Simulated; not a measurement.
Start from this file.

```yaml
crystal:
  lattice:
    - [4.33071, 0.00000, 0.00000]
    - [0.00000, 4.33071, 0.00000]
    - [0.00000, 0.00000, 5.94174]
  atoms:
    - { symbol: Cu, position: [0.50000, 0.00000, 0.25000] }
    - { symbol: I, position: [0.00000, 0.00000, 0.00000] }
    - { symbol: Cu, position: [0.00000, 0.50000, 0.75000] }
    - { symbol: I, position: [0.50000, 0.50000, 0.50000] }
```

### Characterise the structure given above.

The material is CuI. The lattice is body-centred tetragonal and the space group I-4m2 (No. 119). One cell contains 2 Cu, 2 I, 4 atoms in all. Around each Cu lie four I in a tetrahedral arrangement at 2.63 Å. Each I atom has four Cu in a tetrahedral arrangement at 2.63 Å around it. The bonds build a three-dimensional framework.

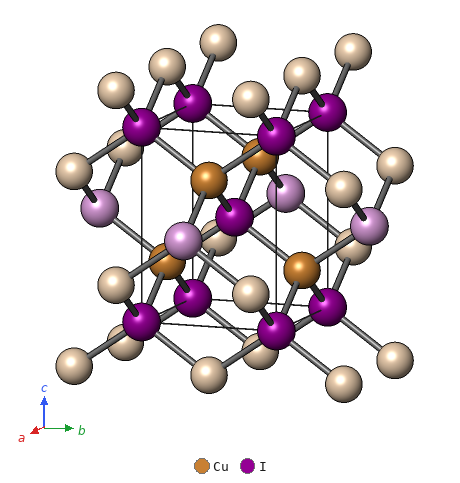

The structure above is drawn in ball-and-stick style and viewed slightly off an axis. The outline marks the conventional unit cell. Atoms outside the box are added where they are bonded to one inside, in fainter colours. Colours: copper orange, iodine pink.

The model was built from a structure as deposited in the Crystallography Open Database. The cell was then strained or its atoms displaced on purpose. An electronic-structure calculation with the program was run on it.

Cost: the run behind this (2 atoms in its input) took 9.7 s on one thread of Arm Neoverse V1, with a peak memory of 0.44 GiB. The command was `dft run input.yaml --threads 1 --pin off --max-ram 2048MiB --backend cpu --events-out ev --progress --plain --runs-dir out`. The host was shared, and the program was a development build.
